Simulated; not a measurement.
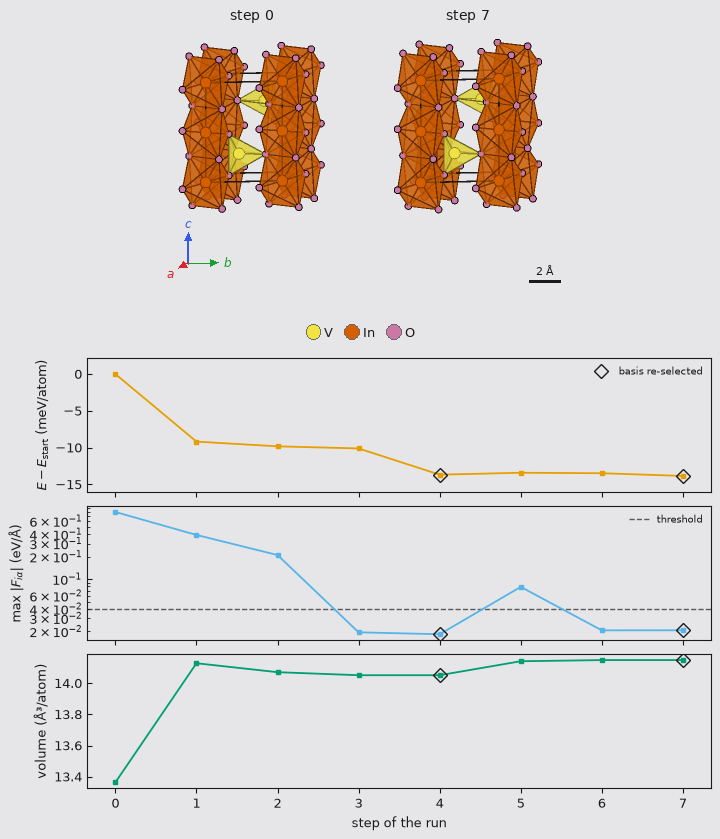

First and last geometry of a relaxation of a crystal of VInO4 (built on the database type) (coarse preliminary run), with the history of the run. A polyhedral model of the cell of the calculation, seen slightly off an axis.

Case: structure reported for this formula (Cmcm, No. 63).

These are results of DFT PBE, scalar-relativistic, plane waves, PAW, not measurements.

The input:
```yaml
crystal:
  lattice:
    - [2.869, -4.246, 0.0]
    - [2.869, 4.246, 0.0]
    - [0.0, 0.0, 6.582]
  atoms:
    - { symbol: V, position: [0.6383, 0.3617, 0.25] }
    - { symbol: V, position: [0.3617, 0.6383, 0.75] }
    - { symbol: In, position: [0.0, 0.0, 0.0] }
    - { symbol: In, position: [0.0, 0.0, 0.5] }
    - { symbol: O, position: [0.7737, 0.7399, 0.25] }
    - { symbol: O, position: [0.2263, 0.2601, 0.75] }
    - { symbol: O, position: [0.7399, 0.7737, 0.75] }
    - { symbol: O, position: [0.2601, 0.2263, 0.25] }
    - { symbol: O, position: [0.2508, 0.7492, 0.9573] }
    - { symbol: O, position: [0.7492, 0.2508, 0.4573] }
    - { symbol: O, position: [0.7492, 0.2508, 0.0427] }
    - { symbol: O, position: [0.2508, 0.7492, 0.5427] }
basis:
  ecutwfc: 420
kpoints:
  mp_grid: { grid: [4, 4, 4] }
hamiltonian:
  xc: pbe
scf:
  occupations: { method: gaussian, width: 0.1 }
  lower_state_search: "off"
output:
  forces: true
  stress: true
  eigenvalues: true
relax:
  adjacent_minimum: "off"
  f_tol: 0.04
  max_steps: 70
  cell: { stress_tol: 0.4 }
```

Run as
```bash
dft run input.yaml --threads 1 --pin off --max-ram 2560MiB --backend cpu --events-out ev --progress --plain --runs-dir out
```

**What do the curves and the structures tell?**

It converged. The largest moves relative to the cell, 0.099 Å, are those of O5, O6, O7 and O8. O5 goes along [1 −1 0]. Largest moves by element: O 0.099 Å, V 0.039 Å. In stays in place. Cell: a = b 5.124 → 5.223 Å (+1.9 %), c 6.582 → 6.743 Å (+2.4 %), γ 111.9° → 112.7°. Volume +5.9 %. Some distances before and after: In3–O5 2.162 → 2.211 Å, In3–O11 2.148 → 2.162 Å, V1–O10 1.658 → 1.669 Å, V1–O5 1.798 → 1.790 Å. Among the angles between lasting bonds that change: O5–V1–O8 110.0° → 112.4°, V1–O10–In4 132.1° → 134.2°. The space group stays Cmcm (No. 63). Over 5 accepted moves (7 points after the start) the energy falls by 13.8 meV per atom. Largest force component: 0.8 eV/Å at the start, 0.021 eV/Å at the end. Pressure: 4.70 GPa at the start and 0.01 GPa at the end. At 2 points the geometry stayed and the basis and grid were re-selected for the new cell (energy shift of 3.6 meV per atom at most each time).

Cost: the PBE cell relaxation behind this (12 atoms in its input) took 1.7 min of wall time on one thread of Arm Neoverse V2, with a peak memory of 0.52 GiB. The host was shared, so the time is rough. The program was a development build.
